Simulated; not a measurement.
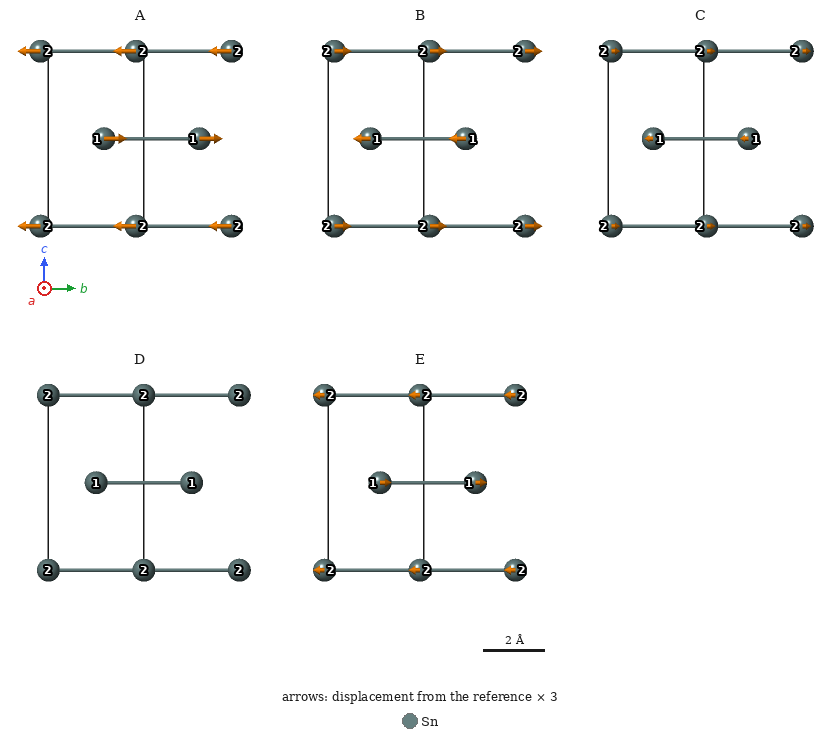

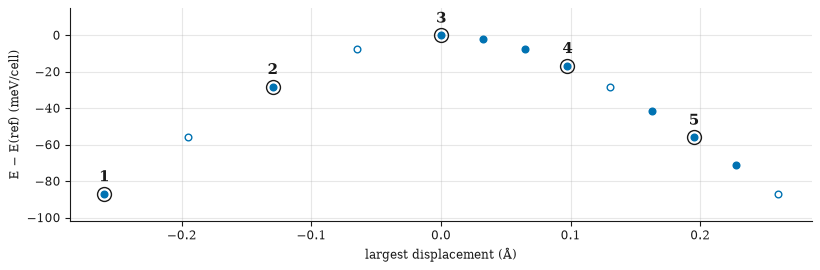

A crystal of Sn (I4/mmm): a normal mode of wave vector (1/2, 1/2, 1/2) of the primitive cell, folded into a doubled cell, (one arbitrary combination within a set of 2 degenerate modes) is frozen in with the cell fixed, the amplitude being the largest displacement of an atom. The frames are shuffled; the numbered points of the plot belong to them. Hollow markers are points alike by symmetry, not computed again. A ball-and-stick model of the cell of the calculation, repeated 3 × 2 × 1 with one cell outlined, seen along the a axis. Orange arrows: displacements from the reference.

Theory: DFT r2SCAN, scalar-relativistic, plane waves, PAW. (plane-wave cutoff 500 eV; k-point mesh 16 × 16 × 8; occupations gaussian; smearing width 0.15 eV; no spin polarisation). Energies (free energies at the smearing named) are counted from the cell as listed in its source, which wasn't relaxed.

Q: Which frame belongs to which numbered point?

A: Point 1 is frame A (the amplitude −0.26 Å, −86.9 meV/cell); 2 is frame E (the amplitude −0.13 Å, −28.1 meV/cell); 3 is frame D (the amplitude 0.00 Å, 0.0 meV/cell); 4 is frame C (the amplitude 0.0975 Å, −16.6 meV/cell); 5 is frame B (the amplitude 0.195 Å, −55.9 meV/cell). The harmonic wavenumber of the mode is 63i cm⁻¹, so the reference is unstable against it. Of the computed points the lowest is at the amplitude −0.26 Å and 0.26 Å (by symmetry), −86.9 meV/cell. A local maximum lies at 0.00 Å (0.0 meV/cell). The energy is still falling at the end of the range, so the minimum along this coordinate lies there or beyond. The end points stand at −86.9 meV/cell (−0.26 Å) and −86.9 meV/cell (0.26 Å). The reference isn't the lowest point: the distortion gains at least 86.9 meV/cell.

Wall times, where recorded: r2SCAN single point (9 runs, 2 atoms), 15 to 35 s each; r2SCAN phonon run, 91 s. They ran on 2 threads of Arm Neoverse V1. Launch command: `dft run input.yaml --threads 2 --pin off --max-ram 5120MiB --backend cpu --events-out ev --progress --plain --runs-dir out`. Each time covers all that its run computed. The hosts were shared, and the program was a development build.
